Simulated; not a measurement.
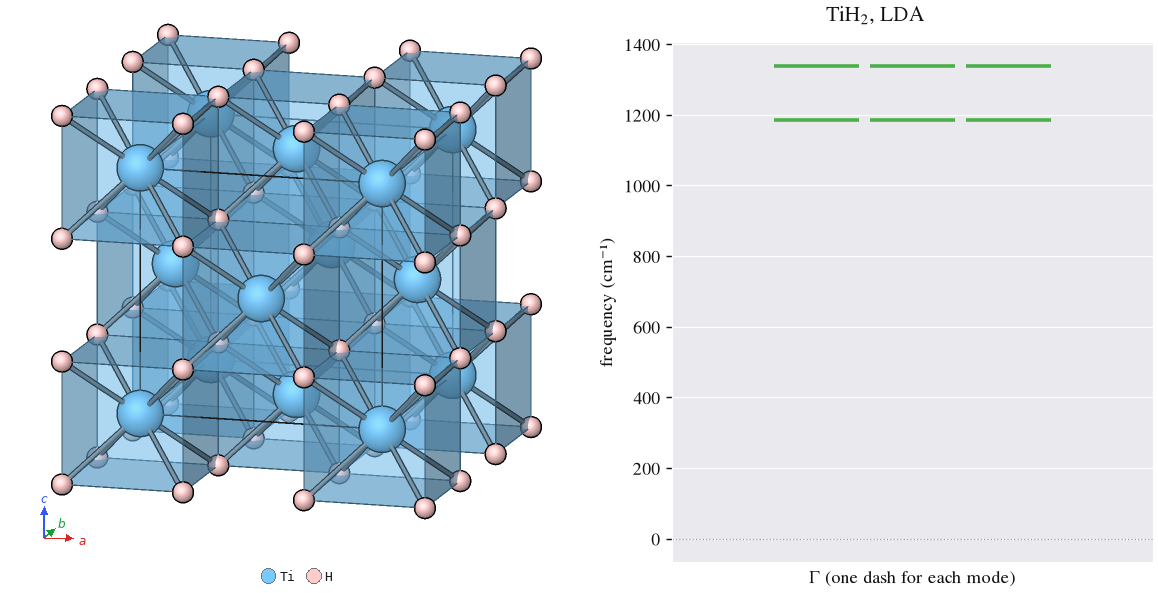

Plotted: zone-centre optical phonon frequencies (the three acoustic modes are left out) for TiH₂, space group Fm-3m (No. 225). The conventional cell is drawn beside the plot.

Starting cell:
```
Ti H
1.0
    -1.53646    1.53646    2.17280
     1.53646   -1.53646    2.17280
     1.53646    1.53646   -2.17280
Ti H
1 2
Direct
  0.00000 0.00000 0.00000
  0.75000 0.25000 0.50000
  0.25000 0.75000 0.50000
```

Calculation: harmonic phonon frequencies at the zone centre with atoms at rest in the given cell, without the long-range term of polar modes, the three translations left out, imaginary frequencies are negative; plane waves with PAW datasets, Γ-centred k mesh. Level: LDA, no spin polarisation.

wave cutoff 420 eV; k mesh 18×18×18; occupations Fermi–Dirac; smearing width 0.15 eV; pressure 0 GPa; phonon method linear response.

Q: What do the frequencies say about stability?

A: No frequency is imaginary, so the structure is stable to these displacements (zone-boundary modes weren't tested here).

Q: What is the highest frequency?

A: The highest mode lies at 1338.7 cm⁻¹.

Caveats: metal sensitive to the k mesh.

The computed values:

```
frequency (cm⁻¹)
          1185.9
          1185.9
          1186.0
          1338.6
          1338.6
          1338.7
```

Timing: a run of the LDA phonon calculation behind this took 74 s on one thread of Arm Neoverse V2, with a peak memory of 0.87 GiB. Launch command: `dft run input.yaml --threads 1 --pin off --max-ram 3072MiB --backend cpu --events-out ev --progress --plain --runs-dir out`. The host was shared, and the program was a development build.
